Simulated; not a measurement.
## Run report: CaSi (charge +0.25), single-point calculation

System: CaSi (Cmcm, 4 atoms in the cell, total charge +0.25).
Method: DFT PBE, scalar-relativistic, plane waves, PAW, no spin polarisation.

The structure derives from an entry of the Crystallography Open Database. Figures and captions count atoms from 1; the log counts them from 0 in places.

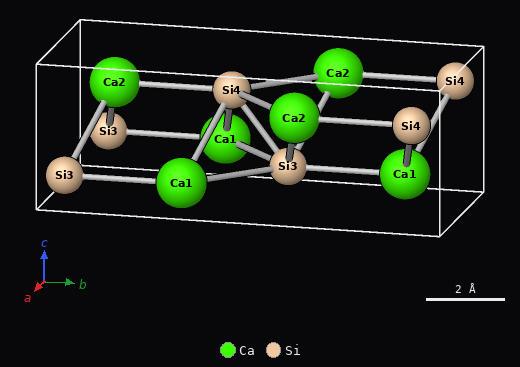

**Figure 1.** The input geometry (ball-and-stick view of the cell 2 times as large as that of the calculation, set on its symmetry axes, seen slightly off an axis; atoms are numbered from 1 in the order of the input). Near neighbours in the crystal (not all of them lie inside the picture): Ca has 7 Si at 3.11 to 3.23 Å; Si has 7 Ca at 3.11 to 3.23 Å and 2 Si at 2.47 Å.

Summary:

- outcome: converged
- space group (tolerance 0.01 Å): Cmcm (63)
- electrons treated: 27.750
- free energy: −4909.3594 eV
- Fermi energy: 7.366 eV
- gap on the k-point mesh: none (metallic)
- pressure: 1.11 GPa
- largest force (length of the vector): 0.281 eV/Å
- hardware: 1 thread of Arm Neoverse N1, 98 GiB of memory available, shared host
- wall time: 72 s
- peak memory: 0.43 GiB

The input:
```yaml
crystal:
  lattice:
    - [0.0, 0.0, 3.91]
    - [-4.59, 0.0, 0.0]
    - [2.295, -5.3975, 0.0]
  atoms:
    - { symbol: Ca, position: [0.25, 0.64, 0.28] }
    - { symbol: Ca, position: [0.75, 0.36, 0.72] }
    - { symbol: Si, position: [0.25, 0.93, 0.86] }
    - { symbol: Si, position: [0.75, 0.07, 0.14] }
total_charge: 0.25
basis:
  ecutwfc: 420
  fft_grid_basis: typed
kpoints:
  mp_grid: { grid: [10, 8, 8] }
hamiltonian:
  xc: pbe
  pseudopotentials: { kind: paw }
scf:
  occupations: { method: gaussian, width: 0.05 }
output:
  forces: true
  stress: true
  eigenvalues: true
  bader: true
  write_density: true
  volumetric_format: npy
```

Run as:
```bash
dft run input.yaml --threads 1 --pin off --max-ram 2560MiB --backend cpu --events-out ev --progress --plain --runs-dir out
```

Log:
```
Engine: dft, aarch64-unknown-linux-gnu
Pseudopotentials: kind: paw
Pseudopotential: Ca, paw, valence charge 10, recommended cutoff 420 eV (normal), Ca.paw
Pseudopotential: Si, paw, valence charge 4, recommended cutoff 420 eV (normal), Si.paw
Functional definition: PBE
  parameter kappa = 0.804
  parameter beta = 0.06672455060314922
  exchange = pbe_x(kappa = kappa, mu = beta*pi^2/3)
  correlation = pbe_c(beta = beta)
Crystal: 4 atoms, lattice volume = 96.868 Å³
Basis set: ecut = 420 eV, 1893 PW (Γ), exchange–correlation on 54×64×80 points (8 copies of the dense FFT grid, shifted against one another)
Bands: 18, of which v1, the nominal top of the filled ones, is band 14 counted from 1 (13 counted from 0)
Symmetry: 8 space group operations
Space group: Cmcm (ITA 63), of the structure as read, at distance tolerance 4.6e-5 Å
k-points: 126 of 640
Non-local potential: Ca, projectors of the file, l = 0: 3, l = 1: 2, l = 2: 2
Non-local potential: Si, projectors of the file, l = 0: 2, l = 1: 2, l = 2: 2
PAW form: soft (Blöchl's): semilocal exchange-correlation on the pseudo side does not see the compensation charge
PAW one-centre angular grid: Ca, 110 points (default); XC on 64 Gauss nodes
PAW one-centre angular grid: Si, 110 points (default); XC on 64 Gauss nodes
Initial density: superposition of atomic densities (neutral atoms scaled as one to the charged cell's electrons: chi_scale 0, normalization atom), corrected by the library's trained network
Initial wavefunctions: pseudopotential atomic-orbital guess
Functional: x = pbe(κ = 0.804, μ = 0.2195149727645171), c = pbe(β = 0.06672455060314922)
SCF iter   1: F=—  HF=-4909.433196 eV  |F-HF|=—  |Δ(HF+E_count)|=         —  Δρ=1.13e-2  dr2=1.74e-1  ethr=1.77e-3  ⟨swp⟩=8.6  Hψ=14766  notcnv=0
preconditioner: auto → Kerker (q_TF=auto, 2.215 Å⁻¹)  [metal: Δε(μ)=0.025 eV  Ē_g=5.503 eV  σ=0.050 eV  W_gap=0.28  n_scr=20 (ndim 8)  ℏωp=12.9 eV  f_vac=0.000  D(μ)=1.46/eV (n_scr^D=8)]
SCF iter   2: F=—  HF=-4909.376620 eV  |F-HF|=—  |Δ(HF+E_count)|=   5.66e-2  Δρ=5.00e-3  dr2=4.37e-2  ethr=6.28e-4  ⟨swp⟩=3.7  Hψ=5518  notcnv=0  defer=7
SCF iter   3: F=—  HF=-4909.359777 eV  |F-HF|=—  |Δ(HF+E_count)|=   1.68e-2  Δρ=1.41e-3  dr2=2.93e-3  ethr=1.58e-4  ⟨swp⟩=3.0  Hψ=4851  notcnv=0  defer=7
SCF iter   4: F=—  HF=-4909.359430 eV  |F-HF|=—  |Δ(HF+E_count)|=   3.47e-4  Δρ=3.15e-4  dr2=2.44e-4  ethr=1.06e-5  ⟨swp⟩=2.9  Hψ=3973  notcnv=0  defer=7
SCF iter   5: F=—  HF=-4909.359446 eV  |F-HF|=—  |Δ(HF+E_count)|=   1.60e-5  Δρ=9.13e-5  dr2=1.54e-5  ethr=8.80e-7  ⟨swp⟩=2.3  Hψ=3164  notcnv=0  defer=7
SCF iter   6: F=—  HF=-4909.359446 eV  |F-HF|=—  |Δ(HF+E_count)|=   3.46e-7  Δρ=2.67e-5  dr2=9.03e-7  ethr=5.56e-8  ⟨swp⟩=2.9  Hψ=3704  notcnv=0  defer=7
SCF iter   7: F=—  HF=-4909.359446 eV  |F-HF|=—  |Δ(HF+E_count)|=   1.13e-7  Δρ=8.36e-6  dr2=1.40e-7  ethr=3.60e-10  ⟨swp⟩=6.5  Hψ=11380  notcnv=0
SCF iter   8: F=-4909.359446 eV  HF=-4909.359446 eV  |F-HF|=1.16e-9  |Δ(HF+E_count)|=   1.71e-8  Δρ=2.12e-6  dr2=6.45e-9  ethr=3.60e-10  ⟨swp⟩=4.0  Hψ=7048  notcnv=0
SCF 1 converged in 8 iterations: F = -4909.359446 eV  dr2 = 6.45e-9
  greatest PAW one-centre occupation: 0.995 electrons in one spin orbital (limit 2), on the Ca atom at site 1 (counted from 0), in its partial waves of l = 0
SCF converged after 8 iterations
Free energy (F): -4909.359446 eV
Harris-Foulkes:  -4909.359446 eV  (|F-HF|=1.16e-9)
Internal energy: -4909.357827 eV  (E = F + TS)
E sigma→0 (E₀):  -4909.358636 eV
Entropy (-TS):   -0.001619 eV (-0.405 meV/atom)
Fermi energy:    7.366048 eV
--- Per-component energies (eV) ---
  E_band       = -269.839459
  E_kinetic    = 632.875921
  E_local      = -1578.199862  (includes V_loc(G=0)·N_el)
  E_nonlocal   = 177.897622
  E_hartree    = 532.159452
  E_xc         = -382.859214
  E_vxc        = -433.303969  (∫ρ·V_xc dr)
  E_paw        = -2741.647948  (= ΣΔE_a)
  E_vpaw       = -133.427555  (= ΣTr[D̂ρ^β])
  E_aug_tail   = 0.000000  (compensation charges beyond the density's cutoff)
  E_ewald      = -1549.583798
  E_smearing   = -0.001619  (= −TS)
  E_closure    = 0.000000  (closes the sum)
  E_deformation_potential = 3.535684  (in the stress; not in F)
  Σ components = -4909.359446   (vs F -4909.359446, Δ=0.00e0)
--- Forces (eV/Å), atoms counted from 1 ---
  atom   1  Ca     0.00000000     0.11404757     0.00000000
  atom   2  Ca     0.00000000    -0.11404757     0.00000000
  atom   3  Si     0.00000000    -0.28126779     0.00000000
  atom   4  Si     0.00000000     0.28126779     0.00000000
  max |Σ_I F_I| component: 5.55e-17 eV/Å
--- Stress (GPa, compression-positive) ---
        1.124834       0.000000       0.000000
        0.000000       0.899670       0.000000
        0.000000       0.000000       1.293455
  P = ⅓ Tr σ = 1.1060 GPa (11.060 kbar)
--- Band table (eV; the first three rows and the last of 126) ---
  k-point 0: bands = ["-33.6578", "-33.6312", "-14.8019", "-14.7157", "-14.6838", "-14.6607", "-14.6215", "-14.5864", "-2.5579", "2.2175", "4.9090", "5.2491", "5.8348", "7.3124", "8.3354", "8.3643", "10.2709", "10.5050"]
  k-point 1: bands = ["-33.6568", "-33.6322", "-14.7965", "-14.7211", "-14.6784", "-14.6579", "-14.6280", "-14.5892", "-2.5266", "2.0650", "5.1411", "5.2611", "5.8274", "7.3457", "8.1965", "8.4349", "10.2105", "10.4413"]
  k-point 2: bands = ["-33.6539", "-33.6350", "-14.7813", "-14.7304", "-14.6692", "-14.6499", "-14.6457", "-14.5973", "-2.4479", "1.7510", "5.2905", "5.6802", "5.8094", "7.3563", "8.0059", "8.6457", "10.1017", "10.1734"]
  k-point 125: bands = ["-33.6389", "-33.6389", "-14.7604", "-14.7604", "-14.7072", "-14.7072", "-14.6483", "-14.6483", "-0.1126", "-0.1126", "4.7665", "4.7665", "5.4364", "5.4364", "8.0881", "8.0881", "10.4775", "10.4775"]
--- Bader charges: 4 sites ---
  site symbol  charge [e]  shift [e]
     0     Ca      1.3135     0.0000
     1     Ca      1.3135     0.0000
     2     Si     -1.1885     0.0000
     3     Si     -1.1885     0.0000
  estimated error of the sums over rays = 6.8e-4 e
```

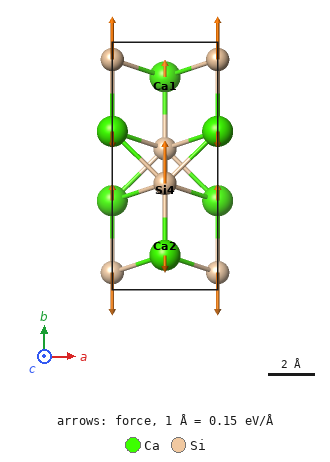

**Figure 2.** Forces on the atoms as orange arrows (ball-and-stick view of the cell 2 times as large as that of the calculation, set on its symmetry axes, along the c axis; atoms are numbered from 1 in the order of the input). The largest act on Si3, Si4 (0.28 eV/Å); Ca1, Ca2 (0.11 eV/Å). The geometry is not a stationary point of this energy.

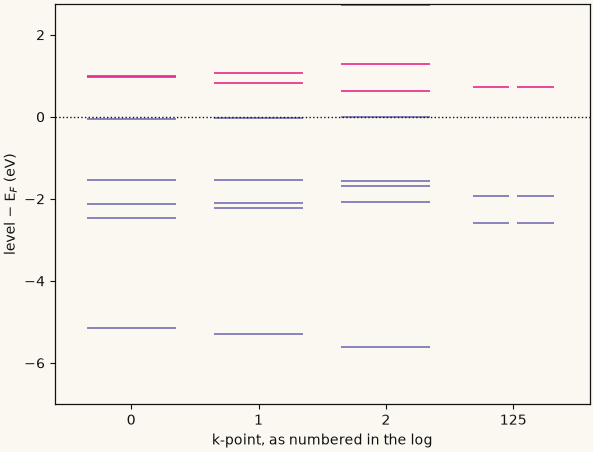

**Figure 3.** Kohn–Sham levels near the Fermi level (dotted) at the few k-points that the log prints; levels within 0.02 eV of each other stand side by side. The system is metallic on the full mesh.
